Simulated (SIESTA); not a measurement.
# Energy of RuN$_{2}$ along an even scaling of the cell

System: RuN$_{2}$ (Pnnm, 6 atoms in the cell).
Method: Kohn-Sham DFT of a periodic cell, PBEsol, PseudoDojo 0.4 standard, converted to PSML, no spin polarisation (SIESTA 5.4.2).

The 7 runs differ only in the geometry, by an even scaling of the cell at fixed fractional positions. The structure derives from a Materials Project entry.

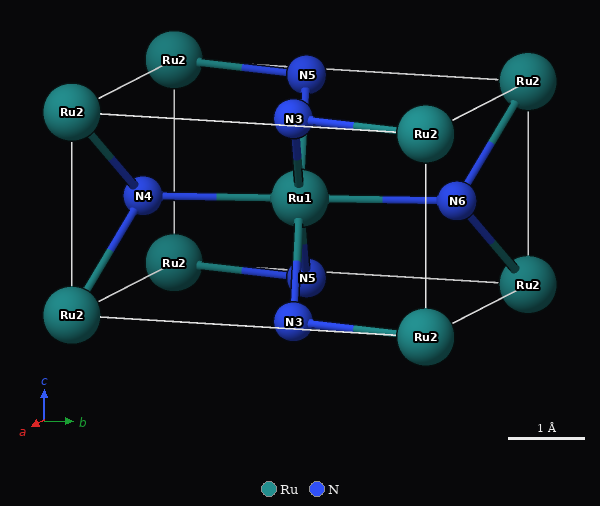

Figure 1. The structure of run 4 (ball-and-stick view of the cell of the calculation, seen slightly off an axis; atoms are numbered from 1 in the order of the input). An atom can appear more than once, as a periodic image.

### Input of run 4
```
SystemName                      RuN2
SystemLabel                     RuN2
NumberOfSpecies                 2
NumberOfAtoms                   6
%block ChemicalSpeciesLabel
  1  44 Ru
  2   7 N
%endblock ChemicalSpeciesLabel

LatticeConstant                 1.0 Ang
%block LatticeVectors
     4.1132220000     0.0000000000     0.0000000000
     0.0000000000     4.9313010000     0.0000000000
     0.0000000000     0.0000000000     2.7170920000
%endblock LatticeVectors
AtomicCoordinatesFormat         Fractional
%block AtomicCoordinatesAndAtomicSpecies
     0.5000000000     0.5000000000     0.5000000000  1  Ru
     0.0000000000     0.0000000000     0.0000000000  1  Ru
     0.8793930000     0.5911570000     0.0000000000  2  N
     0.6206070000     0.0911570000     0.5000000000  2  N
     0.1206070000     0.4088430000     0.0000000000  2  N
     0.3793930000     0.9088430000     0.5000000000  2  N
%endblock AtomicCoordinatesAndAtomicSpecies

%block kgrid.MonkhorstPack
    7   0   0  0.0
    0   6   0  0.0
    0   0  10  0.0
%endblock kgrid.MonkhorstPack
XC.Functional                   GGA
XC.Authors                      PBEsol
PAO.BasisSize                   DZP
PAO.EnergyShift                 0.003 Ry
Mesh.Cutoff                     800 Ry
OccupationFunction              FD
ElectronicTemperature           0.05 eV
MaxSCFIterations                120
SCF.MustConverge                false
SCF.Mixer.Method                Pulay
SCF.Mixer.Weight                0.25
SCF.Mixer.History               8
SCF.DM.Tolerance                5.0e-05
SCF.H.Tolerance                 1.0e-03 eV
WriteForces                     true
Charge.Mulliken                 end
Charge.Hirshfeld                end
Charge.Voronoi                  end
SaveRho                         true
SaveElectrostaticPotential      true
%block PAO.Basis
  Ru 5
  n=4 0 2
    3.003 0.000
  n=5 0 2
    8.548 0.000
  n=4 1 2
    3.442 0.000
  n=5 1 1
    8.548
  n=4 2 2
    5.925 0.000
%endblock PAO.Basis
```

Command:
```bash
siesta < RuN2.fdf > RuN2.out 2>&1
```

Run 6 has the same physical settings and fractional positions; its lattice vectors (Å) are:
```
   4.167350    0.000000    0.000000
   0.000000    4.996194    0.000000
   0.000000    0.000000    2.752847
```

### Results, with one run withheld

| run | volume per atom (Å³) | free energy per atom, from the lowest run given (meV) | pressure (GPa) |
| --- | --- | --- | --- |
| 1 | 8.634 | 19.75 | 16.92 |
| 2 | 8.818 | 5.28 | 8.48 |
| 3 | 9.002 | 0.00 | 0.84 |
| 4 | 9.185 | 3.02 | −5.95 |
| 5 | 9.369 | 13.35 | −11.92 |
| 6 | 9.553 | ? | ? |
| 7 | 9.736 | 52.71 | −22.01 |

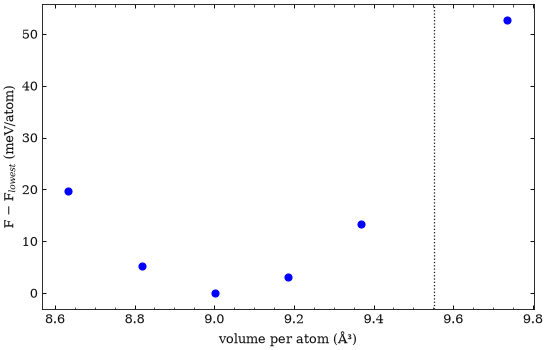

Figure 2. Free energy per atom of the runs given; the dotted line marks run 6.

Estimate the energy of run 6 from the others.

A cubic polynomial in V^(−2/3) (the Birch–Murnaghan form), fitted to the 6 runs given, misses them by at most 0.03 meV per atom. With x = V^(−2/3) − 0.22922 Å⁻², it reads F = 0.90981 − 1240 x + 4.1011e+05 x² + 6.8231e+05 x³ (meV per atom). At run 6 it gives 30.19 meV per atom, and the run itself gives 30.14. The slope of the fit gives a pressure −dF/dV of −17.30 GPa there, and the run prints −17.26 GPa. The fit has its minimum at 9.023 Å³ per atom, where V d²F/dV² gives 347 GPa. Cell shape and fractional positions are held, so this is the stiffness under even scaling; the relaxed bulk modulus wasn't computed.

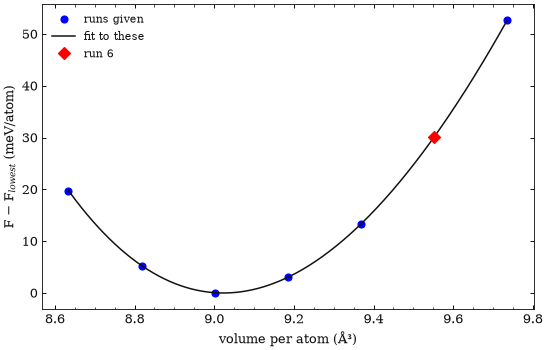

Figure 3. The fit and the withheld run.

### Some lines of the output (run 6)
```
[...]
outcell: Cell volume (Ang**3)        :     57.3167
stepf: Fermi-Dirac step function
siesta: Etot    =     -6587.282460
siesta: FreeEng =     -6587.308291
        iscf     Eharris(eV)        E_KS(eV)     FreeEng(eV)     dDmax    Ef(eV) dHmax(eV)
siesta: E_KS(eV) =            -6619.9253
siesta: E_KS - E_eggbox =     -6619.9253
siesta: Etot    =     -6619.925319
siesta: FreeEng =     -6619.947730
siesta:         Fermi =      -5.450214
siesta: Cell volume =         57.316722 Ang**3
    Orbital volume contribution        =           4.351352 eV
```

Notes: Points of doubt noted for this run: mulliken charges of long orbitals. With a small basis of atomic orbitals these values can differ much from converged plane-wave results.

Timing: 7 timed runs behind this (PBEsol single point; inputs of 6 atoms) took 1.9 to 2.3 min of wall time each (median 2.2 min), on one thread of Arm Neoverse V2. The hosts were shared with other jobs, which can slow a run.
